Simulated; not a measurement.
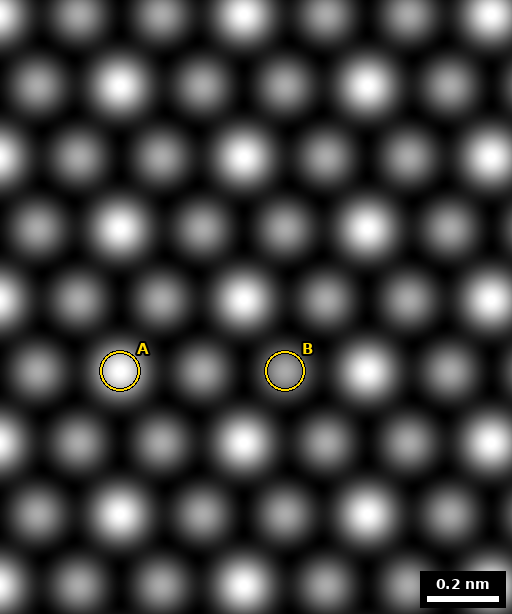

Integrated-DPC-like image of ThCu$_{2}$P$_{2}$ (P-3m1, No. 164) along [001]. Simulated as the projected potential of neutral atoms (B = 0.5 Å²) blurred by a 1.00 Å probe, the thin-sample limit of integrated differential phase contrast. The display is stretched by a gamma of 0.8; percentages refer to the linear signal. Structure: the input geometry of a calculation.

```
P Cu Th
1.0
     4.02800    0.00000    0.00000
    -2.01400    3.48835    0.00000
     0.00000    0.00000    6.46900
P Cu Th
2 2 1
Cartesian
  0.0000 2.3256 1.7111
  2.0140 1.1628 4.7579
  0.0000 2.3256 4.1208
  2.0140 1.1628 2.3482
  0.0000 0.0000 0.0000
```

> Name the elements in each circled column.

A: Th (1 Th per 6.47 Å along the beam; the brightest kind). B: Cu + P (1 P and 1 Cu per 6.47 Å along the beam; about 60 % of the brightest peak). Brightness is counted from the darkest point of the image.

The calculation behind this (5 atoms in its input) took 5.1 s on 2 threads of Intel Xeon 6975P-C (Granite Rapids), with a peak memory of 0.58 GiB. The host was shared with other jobs. The program was a development build.
